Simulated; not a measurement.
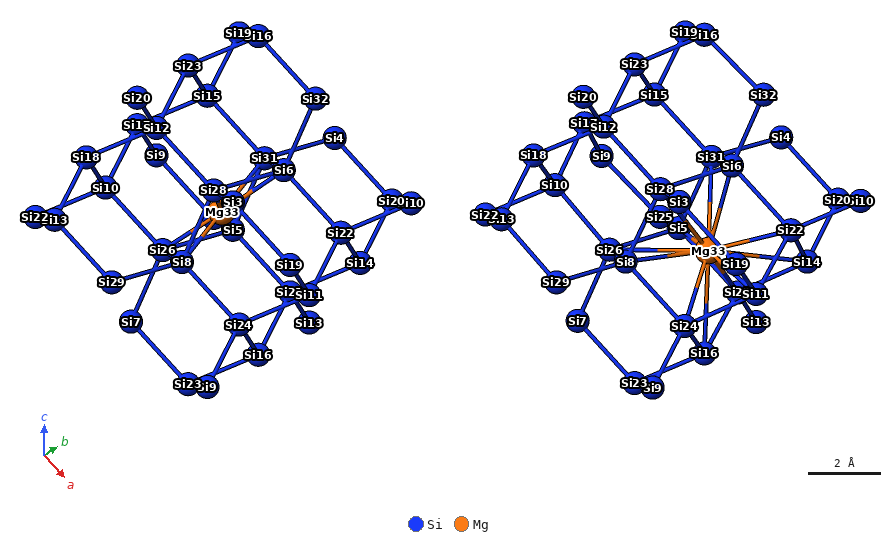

Two geometries of a defect cell of composition MgSi$_{32}$ (cell charge +2), drawn at one scale. One is the start of a relaxation, the other its converged end. A ball-and-stick model of the atoms within 5.8 Å of the atom that moves most (axes of the conventional cell (2 times the calculation's cell) (origin shifted)), seen slightly off an axis. Lengths and directions refer to the drawn axes.

Theory: DFT PBE, scalar-relativistic, plane waves, PAW. Set-up: plane-wave cutoff 420 eV; k-point mesh 2 × 2 × 2; occupations gaussian; smearing width 0.02 eV; mesh shifted by (0.5, 0.5, 0.5); no spin polarisation; atoms relaxed in a fixed cell; force threshold 0.02 eV/Å; at most 60 steps.

Q: Which of the two is the end point?

A: The right one is the relaxed one. Case: Mg interstitial, charge +2, atoms relaxed. Over 11 accepted moves (12 points after the start) the energy falls by 3.381 eV per cell of the calculation. The largest force component goes from 3.9 to 0.0074 eV/Å. 1 step only repeated the SCF at the same geometry. Mg33 moves most: 1.54 Å along +a. By element the largest moves are Mg 1.54 Å, Si 0.13 Å. The cell stays as it was. Near-neighbour distances that change, for instance: Si11–Mg33 4.231 → 2.990 Å, Si16–Mg33 4.181 → 2.990 Å, Si22–Mg33 3.601 → 2.624 Å, Si21–Mg33 3.542 → 2.625 Å. New near contacts form, among them: Si11–Mg33 (4.23 → 2.99 Å), Si14–Mg33 (4.23 → 2.99 Å), Si16–Mg33 (4.18 → 2.99 Å). Among the angles between lasting bonds that change: Si6–Mg33–Si26 179.3° → 110.8°, Si5–Mg33–Si28 177.0° → 110.4°, Si22–Si6–Mg33 99.9° → 62.1°. The run took 2.1 min on 4 threads of Arm Neoverse V2, with other jobs on the host, peak memory 1.5 GiB.

Limits of the set-up: the cell is charged, on a uniform background, and energies carry no finite-size correction.
